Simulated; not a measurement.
## Geometry relaxation, with input and output: C

- system: C (slab, 8 atoms in the cell)
- method: DFT PBE+D3(BJ), scalar-relativistic, plane waves, PAW, no spin polarisation

The structure derives from an entry of the Crystallography Open Database. The input holds or restrains some coordinates. It belongs to a series of runs on one base structure; here: clean slab, lower half held.

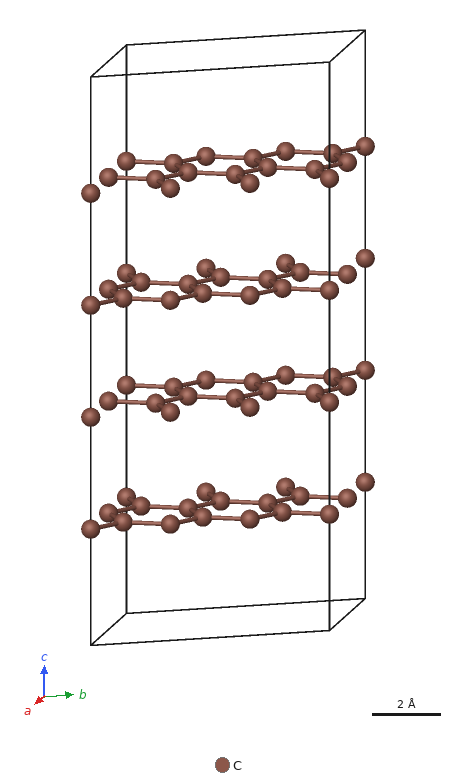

**Figure 1.** The structure as given in the input (ball-and-stick view of the 2 × 3 repeat of the cell, with the vacuum cut short, seen slightly off an axis). An atom can appear more than once, as a periodic image. Near neighbours in the periodic cell (some may lie outside the picture): C has 3 C at 1.42 Å.

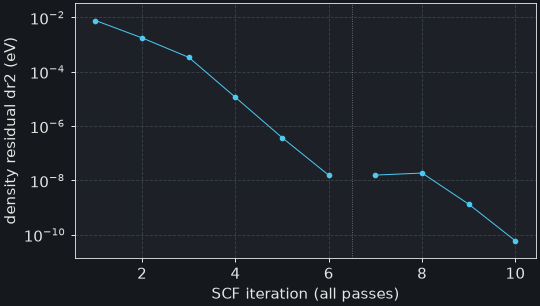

**Figure 2.** Convergence of the self-consistent field: density residual dr2 against the SCF iteration. The dotted lines part the SCF passes of the relaxation: geometry steps, rejected trials and re-solves on a re-selected basis. The passes take 6 and 4 iterations.

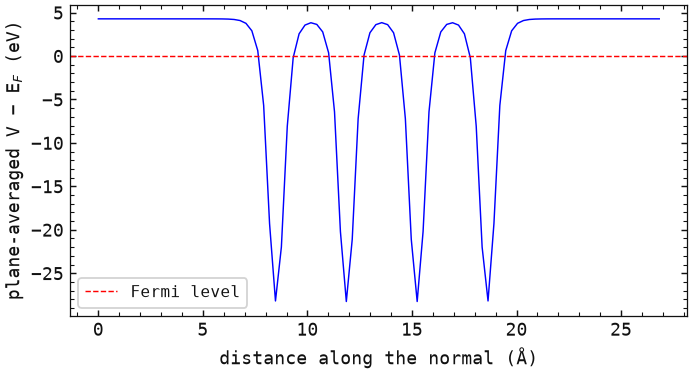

**Figure 3.** Plane average of the electrostatic potential energy of an electron across the cell, from the Fermi level. The vacuum level lies 4.28 eV above the Fermi level.

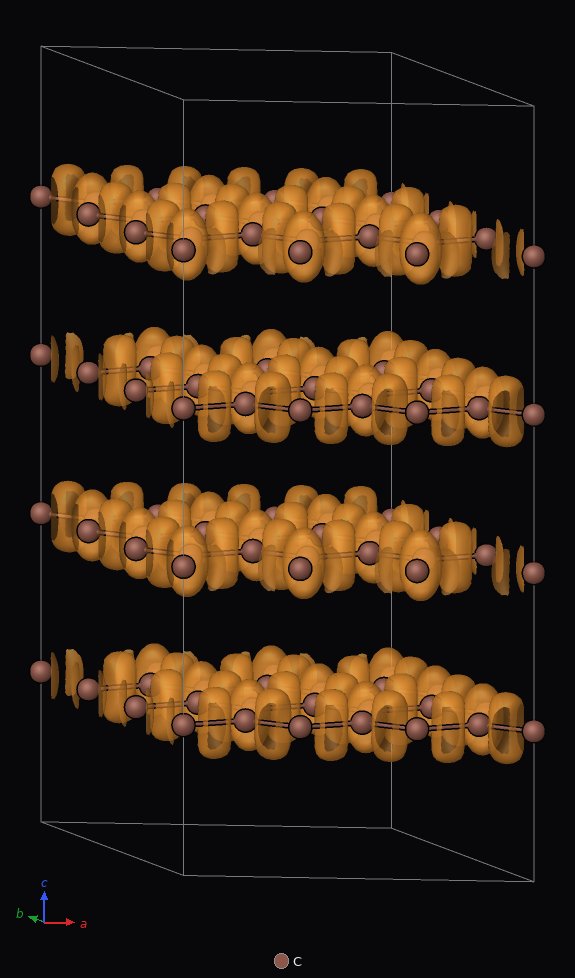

**Figure 4.** Isosurface of the electron localisation function at 0.75 (orange), seen slightly off an axis. Only the valence region is drawn (cores and ρ < 0.01 e/Å³ removed). Sticks mark near contacts. The ELF exceeds this value in twelve regions between bonded C–C atoms (shared pairs), counted in one cell of 8 atoms.  Values along some short contacts: C–C (1.42 Å): the ELF peaks at about 0.95 between the atoms (a covalent bond). The plotted fields are those of the smooth pseudo-waves, so they aren't physical inside the PAW spheres.

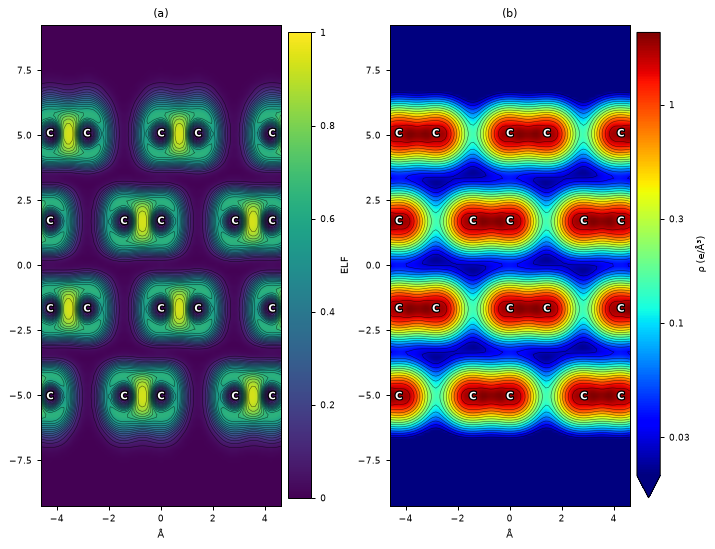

**Figure 5.** (a) ELF; (b) valence electron density on the (110) plane of the calculation cell, a cut from vacuum to vacuum. Atoms in the plane: C. C–C (1.42 Å): the density is about 2 e/Å³ at the midpoint; the ELF peaks at about 0.95 between the atoms, which marks localised, shared-pair bonding. The density dies away to nearly zero in the vacuum.

The input that produced these results follows, with the program's output.

### Input file
```yaml
crystal:
  lattice:
    - [2.464979667, 0.0, 0.0]
    - [-1.2324898335, 2.1347350114, 0.0]
    - [0.0, 0.0, 27.1076495408]
  atoms:
    - { symbol: C, position: [0.0, 0.0, 0.313564635] }
    - { symbol: C, position: [0.6666666667, 0.3333333333, 0.3135646264] }
    - { symbol: C, position: [0.0, 0.0, 0.4378548812] }
    - { symbol: C, position: [0.3333333333, 0.6666666667, 0.4378548726] }
    - { symbol: C, position: [0.0, 0.0, 0.5621451274] }
    - { symbol: C, position: [0.6666666667, 0.3333333333, 0.5621451188] }
    - { symbol: C, position: [0.0, 0.0, 0.6864353736] }
    - { symbol: C, position: [0.3333333333, 0.6666666667, 0.686435365] }
basis:
  ecutwfc: 420
kpoints:
  mp_grid: { grid: [12, 12, 1] }
hamiltonian:
  xc: pbe
  dispersion: d3bj
scf:
  occupations: { method: gaussian, width: 0.1 }
output:
  forces: true
  eigenvalues: true
  write_density: true
  write_potential: true
  elf: true
  volumetric_format: npy
relax:
  adjacent_minimum: "off"
  f_tol: 0.03
  max_steps: 70
  constraints: [{ sites: [0, 1, 2, 3] }]
efield:
  axis: 3
  dipole_correction: true
  ramp_width: 0.04
```

Launched with:
```bash
dft run input.yaml --threads 2 --pin off --max-ram 5120MiB --backend cpu --events-out ev --progress --plain --runs-dir out
```

### The program's output
```
Engine: dft, aarch64-unknown-linux-gnu
Pseudopotentials: kind: paw
Pseudopotential: C, paw, valence charge 4, recommended cutoff 420 eV (normal), C.paw
Functional definition: PBE
  parameter kappa = 0.804
  parameter beta = 0.06672455060314922
  exchange = pbe_x(kappa = kappa, mu = beta*pi^2/3)
  correlation = pbe_c(beta = beta)
Crystal: 8 atoms, lattice volume = 142.643 Å³
Basis set: ecut = 420 eV, 2689 PW (Γ), exchange–correlation on 36×36×384 points (8 copies of the dense FFT grid, shifted against one another)
Bands: 24, of which v1, the nominal top of the filled ones, is band 16 counted from 1 (15 counted from 0)
Symmetry: 6 space group operations
k-points: 19 of 144 (time reversal used)
Non-local potential: C, projectors of the file, l = 0: 2, l = 1: 2, l = 2: 1
PAW form: soft (Blöchl's): semilocal exchange-correlation on the pseudo side does not see the compensation charge
PAW one-centre angular grid: C, 110 points (default); XC on 64 Gauss nodes
Initial density: superposition of atomic densities (neutral atoms: chi_scale 0, normalization atom), corrected by the library's trained network
Initial wavefunctions: pseudopotential atomic-orbital guess
Functional: x = pbe(κ = 0.804, μ = 0.2195149727645171), c = pbe(β = 0.06672455060314922)
SCF iter   1: F=—  HF=-2008.545693 eV  |F-HF|=—  |Δ(HF+E_count)|=         —  Δρ=2.16e-3  dr2=7.66e-3  ethr=1.77e-3  p=-0.000 e·Å  D=-4.25e-9 V/Å  ΔV_dip=0.00 eV  dr2_dipole=2.29e-7  V_vac-E_F(+/−)=4.53/4.53 eV  ⟨swp⟩=7.9  Hψ=2546  notcnv=0
efield: sawtooth ramp at fractional position 0.9800 (placed from the atoms, in the widest stretch of the axis that holds none; the zero of the levels goes with the place), width 0.0400; the density the first Hamiltonian is built on has a dipole p = -0.000 e·Å; the dipole correction subtracts the counter field D = -4.25e-9 V/Å, which shifts the + side's vacuum level by +0.00 eV against the − side's; the planar-averaged density in the ramp window peaks in size at 1.6e-5 e/Å³
preconditioner: auto → LDOS  [metal: Δε(μ)=0.038 eV  Ē_g=15.228 eV  σ=0.100 eV  W_gap=0.21  n_scr=18 (ndim 8)  ℏωp=17.6 eV  f_vac=0.498  D(μ)=0.61/eV (n_scr^D=6)  β→1.0]
SCF iter   2: F=—  HF=-2008.547306 eV  |F-HF|=—  |Δ(HF+E_count)|=   1.61e-3  Δρ=6.62e-4  dr2=1.75e-3  ethr=2.39e-5  p=0.000 e·Å  D=4.01e-6 V/Å  ΔV_dip=-0.00 eV  dr2_dipole=2.14e-7  V_vac-E_F(+/−)=4.21/4.21 eV  ⟨swp⟩=2.6  Hψ=981  notcnv=0  defer=39
SCF iter   3: F=—  HF=-2008.546959 eV  |F-HF|=—  |Δ(HF+E_count)|=   3.47e-4  Δρ=2.67e-4  dr2=3.36e-4  ethr=5.46e-6  p=-0.000 e·Å  D=-1.57e-5 V/Å  ΔV_dip=0.00 eV  dr2_dipole=6.05e-8  V_vac-E_F(+/−)=4.30/4.30 eV  ⟨swp⟩=2.1  Hψ=704  notcnv=0  defer=39
iter 4 did not close the SCF: its close was put off for the readings that it lacked (scf_convergence_deferred on its scf_iter line)
SCF iter   4: F=-2008.546905 eV  HF=-2008.546908 eV  |F-HF|=2.42e-6  |Δ(HF+E_count)|=   5.16e-5  Δρ=6.07e-5  dr2=1.13e-5  ethr=1.05e-6  p=-0.000 e·Å  D=-1.71e-6 V/Å  ΔV_dip=0.00 eV  dr2_dipole=3.23e-10  V_vac-E_F(+/−)=4.28/4.28 eV  ⟨swp⟩=2.0  Hψ=540  notcnv=0  defer=39
iter 5 did not close the SCF: its close was put off for the readings that it lacked (scf_convergence_deferred on its scf_iter line)
SCF iter   5: F=-2008.546912 eV  HF=-2008.546912 eV  |F-HF|=9.90e-8  |Δ(HF+E_count)|=   3.82e-6  Δρ=1.17e-5  dr2=3.70e-7  ethr=3.52e-8  p=-0.000 e·Å  D=-1.41e-6 V/Å  ΔV_dip=0.00 eV  dr2_dipole=5.68e-10  V_vac-E_F(+/−)=4.28/4.28 eV  ⟨swp⟩=2.1  Hψ=639  notcnv=0  defer=39
SCF iter   6: F=-2008.546912 eV  HF=-2008.546912 eV  |F-HF|=1.37e-7  |Δ(HF+E_count)|=   1.79e-7  Δρ=3.76e-6  dr2=1.53e-8  ethr=1.16e-9  p=0.000 e·Å  D=9.09e-7 V/Å  ΔV_dip=-0.00 eV  dr2_dipole=2.82e-10  V_vac-E_F(+/−)=4.28/4.28 eV  ⟨swp⟩=16.7  Hψ=4056  notcnv=0
SCF 1 converged in 6 iterations: F = -2008.546912 eV  dr2 = 1.53e-8
  greatest PAW one-centre occupation: 0.673 electrons in one spin orbital (limit 2), on the C atom at site 4 (counted from 0), in its partial waves of l = 0
relax step   1: F+E_penalty+E_count = -2008.54691189 eV  Δ(F+E_penalty+E_count) = +0.000e0 eV  max|allowed force component| = 1.202e-2 eV/Å  Δτ_max = 0.0000 Å  (6 SCF iters, dr2 threshold 2.25e-5 eV, accepted)
Initial density: handed on by an earlier stage of this run
Initial wavefunctions: those handed on with the density
iter 1 solved again at ethr=4.84e-11 eV; its pass at ethr=3.10e-3 eV (dr2=1.55e-8 eV) is discarded
SCF iter   1: F=—  HF=-2008.546876 eV  |F-HF|=—  |Δ(HF+E_count)|=         —  Δρ=3.89e-6  dr2=1.55e-8  ethr=4.84e-11  p=0.000 e·Å  D=9.09e-7 V/Å  ΔV_dip=-0.00 eV  dr2_dipole=2.82e-10  V_vac-E_F(+/−)=4.28/4.28 eV  ⟨swp⟩=1.0  Hψ=1368  notcnv=0
efield: sawtooth ramp at fractional position 0.9800 (handed on by an earlier solve), width 0.0400; the density the first Hamiltonian is built on has a dipole p = 0.000 e·Å; the dipole correction subtracts the counter field D = 9.09e-7 V/Å, which shifts the + side's vacuum level by -0.00 eV against the − side's; the planar-averaged density in the ramp window peaks in size at 1.1e-7 e/Å³
preconditioner: auto → LDOS  [metal: Δε(μ)=0.017 eV  Ē_g=15.196 eV  σ=0.100 eV  W_gap=0.10  n_scr=18 (ndim 8)  ℏωp=17.6 eV  f_vac=0.498  D(μ)=0.63/eV (n_scr^D=6)  β→1.0]
iter 2 did not close the SCF: its close was put off until two iterations running show no level that it waits for move by more than its bar (scf_convergence_deferred on its scf_iter line)
SCF iter   2: F=-2008.546912 eV  HF=-2008.546912 eV  |F-HF|=8.62e-9  |Δ(HF+E_count)|=   3.58e-5  Δρ=3.70e-6  dr2=1.84e-8  ethr=4.84e-11  p=-0.000 e·Å  D=-1.36e-6 V/Å  ΔV_dip=0.00 eV  dr2_dipole=5.45e-10  V_vac-E_F(+/−)=4.28/4.28 eV  ⟨swp⟩=13.2  Hψ=3342  notcnv=0
iter 3 did not close the SCF: its close was put off until two iterations running show no level that it waits for move by more than its bar (scf_convergence_deferred on its scf_iter line)
SCF iter   3: F=-2008.546912 eV  HF=-2008.546912 eV  |F-HF|=2.54e-10  |Δ(HF+E_count)|=  5.51e-10  Δρ=1.00e-6  dr2=1.31e-9  ethr=4.84e-11  p=0.000 e·Å  D=5.27e-7 V/Å  ΔV_dip=-0.00 eV  dr2_dipole=6.80e-11  V_vac-E_F(+/−)=4.28/4.28 eV  ⟨swp⟩=7.6  Hψ=2906  notcnv=0
SCF iter   4: F=-2008.546912 eV  HF=-2008.546912 eV  |F-HF|=9.80e-11  |Δ(HF+E_count)|=  8.65e-10  Δρ=1.76e-7  dr2=5.84e-11  ethr=4.08e-12  p=-0.000 e·Å  D=-1.38e-7 V/Å  ΔV_dip=0.00 eV  dr2_dipole=3.47e-12  V_vac-E_F(+/−)=4.28/4.28 eV  ⟨swp⟩=6.3  Hψ=2600  notcnv=0
SCF 2 converged in 4 iterations: F = -2008.546912 eV  dr2 = 5.84e-11
relax step   2: F+E_penalty+E_count = -2008.54691190 eV  Δ(F+E_penalty+E_count) = -6.855e-9 eV  max|allowed force component| = 1.205e-2 eV/Å  Δτ_max = 0.0000 Å  (4 SCF iters, accepted)
WARN: The output density's exchange-correlation potential varies sharply where the density is thin. Do not read a vacuum level from v_tot or v_xc, or from such a field of the output density. On a cell that repeats whose density bears no net charge and no dipole along the vacuum's axis use v_es (v_loc + v_h of the components); under efield.dipole_correction with no amplitude use v_es + v_field, which holds any external_charges[].barrier, or the levels of the report's work_function block, which leave it out; under a non-zero efield.amplitude the vacuum is tilted and has no level; on a cell that repeats and bears such a dipole with no correction it is tilted too, and efield.dipole_correction with no amplitude gives each side of its ramp a level where efield: is served; in a cell that repeats whose density bears a net charge (total_charge, or a fill off its count) it is curved and has none; of a slab under crystal.periodic whose density bears no net charge use v_es, which has a level on each side, short of where the two are joined; of another it falls or rises all the way out and has none; of a slab beside external_charges read slab_vacuum_level instead, which it has where they leave it neutral. The grid or the basis barely resolves most such structure, and the values can differ between equally converged runs; as a rule a tighter scf.convergence.dr2_threshold does not remove it. Where the density itself ripples (under the LDA too) a higher basis.ecutwfc lessens it. The files hold the spikes' plane waves up to the density's cutoff. Files: v_tot_of_output_density and the like, and their columns of v_z.tsv (output.write_potential); v_xc_of_output_density and the like, and their columns of v_comp_z.tsv (output.write_potential_components). Measured: with its Gaussian average of σ = 0.25 Å subtracted twice, the exchange-correlation potential is over 0.1 eV at 44 of the grid points where the equally averaged density (valence and model cores) is under 1e-3 e/Å³, and 0.239 eV at the most among them, at an averaged density of 5.9e-8 e/Å³. The input density's (outcome.potential() and, of a run that writes arrays, v_tot and v_xc) is over 0.1 eV, so measured, at 12 points of its own thin density, 0.124 eV at the most. See output.write_potential in the manual, Limitations
SCF converged after 4 iterations
Free energy (F): -2008.546912 eV
Harris-Foulkes:  -2008.546912 eV  (|F-HF|=9.80e-11)
Internal energy: -2008.543774 eV  (E = F + TS)
E sigma→0 (E₀):  -2008.545343 eV
Entropy (-TS):   -0.003138 eV (-0.392 meV/atom)
Fermi energy:    1.299238 eV
Dipole field:    D = 0.000003 V/Å  (p = 0.000002 e·Å, saw-weighted, corrected)
Work function:   Φ+ = 4.2785 eV   Φ− = 4.2785 eV
Levels:          The Fermi level and band energies are counted from a zero that moves with the ramp; work functions are not
--- Per-component energies (eV) ---
  E_band       = -250.583924
  E_kinetic    = 727.380595
  E_local      = -22406.005454  (includes V_loc(G=0)·N_el)
  E_nonlocal   = 218.427820
  E_hartree    = 10869.779878
  E_xc         = -384.053562
  E_vxc        = -475.510490  (∫ρ·V_xc dr)
  E_paw        = -794.758261  (= ΣΔE_a)
  E_vpaw       = -54.435801  (= ΣTr[D̂ρ^β])
  E_aug_tail   = 0.000060  (compensation charges beyond the density's cutoff)
  E_efield     = 0.000000  (sawtooth field / dipole correction)
  E_vefield    = 0.000000  (∫n·V_field dr)
  E_ewald      = 9761.782338
  E_disp       = -1.097187  (pairwise vdW)
  E_smearing   = -0.003138  (= −TS)
  E_closure    = -0.000000  (closes the sum)
  Σ components = -2008.546912   (vs F -2008.546912, Δ=0.00e0)
--- Forces (eV/Å), atoms counted from 1 ---
  atom   1  C      0.00000000     0.00000000     0.01150642
  atom   2  C      0.00000000    -0.00000000    -0.01204604
  atom   3  C      0.00000000    -0.00000000    -0.00553835
  atom   4  C      0.00000000     0.00000000     0.00359189
  atom   5  C      0.00000000     0.00000000     0.00553066
  atom   6  C      0.00000000    -0.00000000    -0.00358403
  atom   7  C      0.00000000    -0.00000000    -0.01151511
  atom   8  C      0.00000000     0.00000000     0.01205297
  max |Σ_I F_I| component: 1.59e-6 eV/Å
--- Band table (eV; the first three rows and the last of 19) ---
  k-point 0: bands = ["-18.3247", "-18.2587", "-18.1686", "-18.0893", "-7.0429", "-6.6111", "-6.0251", "-5.4950", "-1.7281", "-1.7281", "-1.7275", "-1.7275", "-1.7140", "-1.7140", "-1.7060", "-1.7060", "4.8291", "4.9309", "5.7999", "6.4669", "6.7029", "8.1896", "8.1900", "9.6420"]
  k-point 1: bands = ["-18.1595", "-18.0942", "-18.0050", "-17.9265", "-6.8425", "-6.4132", "-5.8310", "-5.3049", "-2.3839", "-2.3814", "-2.3664", "-2.3531", "-2.0696", "-2.0678", "-2.0537", "-2.0421", "5.0499", "5.1528", "6.0225", "6.6729", "6.9239", "8.3847", "8.4055", "9.6903"]
  k-point 2: bands = ["-17.6656", "-17.6025", "-17.5160", "-17.4397", "-6.2457", "-5.8245", "-5.2541", "-4.7403", "-4.0349", "-4.0255", "-4.0040", "-3.9823", "-2.8678", "-2.8639", "-2.8479", "-2.8327", "5.7117", "5.8175", "6.6889", "7.2907", "7.5852", "8.9502", "9.0408", "9.5968"]
  k-point 18: bands = ["-11.3576", "-11.3177", "-11.2897", "-11.2897", "-11.2762", "-11.2762", "-11.2605", "-11.2090", "-9.2582", "-9.2582", "-9.2444", "-9.2444", "0.7932", "1.1008", "1.2906", "1.2906", "1.3078", "1.3078", "1.5054", "1.8555", "11.6579", "11.6579", "12.1192", "12.1192"]
--- Relaxed structure (2 steps of the walk, 2 accepted, 0 SCFs on fresh bases) ---
  F+E_penalty+E_count = -2008.54691190 eV   max|allowed force component| = 1.205e-2 eV/Å
  atoms:
    - { symbol: C, position: [0.0, 0.0, 0.313564635] }
    - { symbol: C, position: [0.6666666666666667, 0.3333333333333333, 0.31356462640000005] }
    - { symbol: C, position: [0.0, 0.0, 0.43785488120000005] }
    - { symbol: C, position: [0.3333333333333333, 0.6666666666666667, 0.43785487260000006] }
    - { symbol: C, position: [0.0, 0.0, 0.5621451274] }
    - { symbol: C, position: [0.6666666666666667, 0.3333333333333333, 0.5621451188] }
    - { symbol: C, position: [0.0, 0.0, 0.6864353736000001] }
    - { symbol: C, position: [0.3333333333333333, 0.6666666666666667, 0.6864353650000001] }
```

### Trajectory as extended XYZ (Å, eV, eV/Å), 2 frames, from step=1 to step=2
```
8
Lattice="2.4650 0.0000 0.0000 -1.2325 2.1347 0.0000 0.0000 0.0000 27.1076" Properties=species:S:1:pos:R:3:forces:R:3 step=1 energy=-2008.54691
C     0.0000    0.0000    8.5000    0.0000   0.0000   0.0115
C     1.2325    0.7116    8.5000    0.0000   0.0000  -0.0120
C     0.0000    0.0000   11.8692    0.0000   0.0000  -0.0055
C     0.0000    1.4232   11.8692    0.0000   0.0000   0.0036
C     0.0000    0.0000   15.2384    0.0000   0.0000   0.0055
C     1.2325    0.7116   15.2384    0.0000   0.0000  -0.0036
C     0.0000    0.0000   18.6076    0.0000   0.0000  -0.0115
C     0.0000    1.4232   18.6076    0.0000   0.0000   0.0120
8
Lattice="2.4650 0.0000 0.0000 -1.2325 2.1347 0.0000 0.0000 0.0000 27.1076" Properties=species:S:1:pos:R:3:forces:R:3 step=2 energy=-2008.54691
C     0.0000    0.0000    8.5000    0.0000   0.0000   0.0115
C     1.2325    0.7116    8.5000    0.0000   0.0000  -0.0120
C     0.0000    0.0000   11.8692    0.0000   0.0000  -0.0055
C     0.0000    1.4232   11.8692    0.0000   0.0000   0.0036
C     0.0000    0.0000   15.2384    0.0000   0.0000   0.0055
C     1.2325    0.7116   15.2384    0.0000   0.0000  -0.0036
C     0.0000    0.0000   18.6076    0.0000   0.0000  -0.0115
C     0.0000    1.4232   18.6076    0.0000   0.0000   0.0121
```

### Key numbers

```csv
quantity,value
outcome,converged under the restraints of the input
electrons treated,32
free energy,−2008.5469 eV
"vacuum level above the Fermi level, top face",4.28 eV
"vacuum level above the Fermi level, bottom face",4.28 eV
Fermi energy,1.299 eV
gap on the k-point mesh,0.02 eV
final volume,142.64 Å³
work function (upper face),4.28 eV
"largest force (length of the vector) at the end, held atoms and coordinates included",0.012 eV/Å
hardware,"2 threads of Arm Neoverse V1, 24 GiB of memory available, shared host"
wall time,9.2 s (CPU time 18 s)
peak memory,0.36 GiB
```

### Remarks

Warnings of the run: the exchange-correlation potential is rough where the density is thin.
